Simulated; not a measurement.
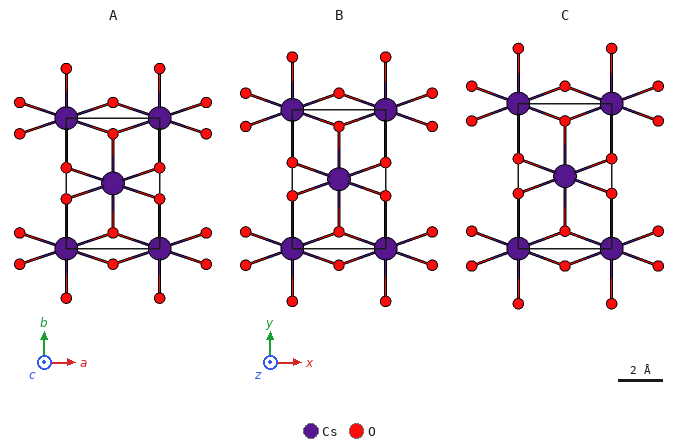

Frames of a one-coordinate scan of crystalline CsO (Immm). x, y and z are the Cartesian axes of the input. A ball-and-stick model of the conventional cell (2 times the calculation's cell), seen along the c axis. Lengths and directions refer to the drawn axes.

All numbers below come from DFT LDA, scalar-relativistic, plane waves, PAW. Settings: plane-wave cutoff 420 eV; k-point mesh 8 × 8 × 8; occupations gaussian; smearing width 0.05 eV; no spin polarisation. Energies (free energies at the smearing named) are counted from the cell as listed in its source, which wasn't relaxed.

What is being scanned?

The cell is strained along y alone, with the atoms kept at their fractional coordinates. In the frames the strain is −0.06 (A), 0.00 (B), 0.045 (C). Their energies are −25.8 meV/atom, 0.0 meV/atom, 50.4 meV/atom.

Cost: 6 of the runs behind this (LDA single point; inputs of 4 atoms) needed 13 to 15 s of wall time each (median 14 s), on one thread of Arm Neoverse V2 (where recorded). Some hosts were shared, so the times are rough. The program was a development build.
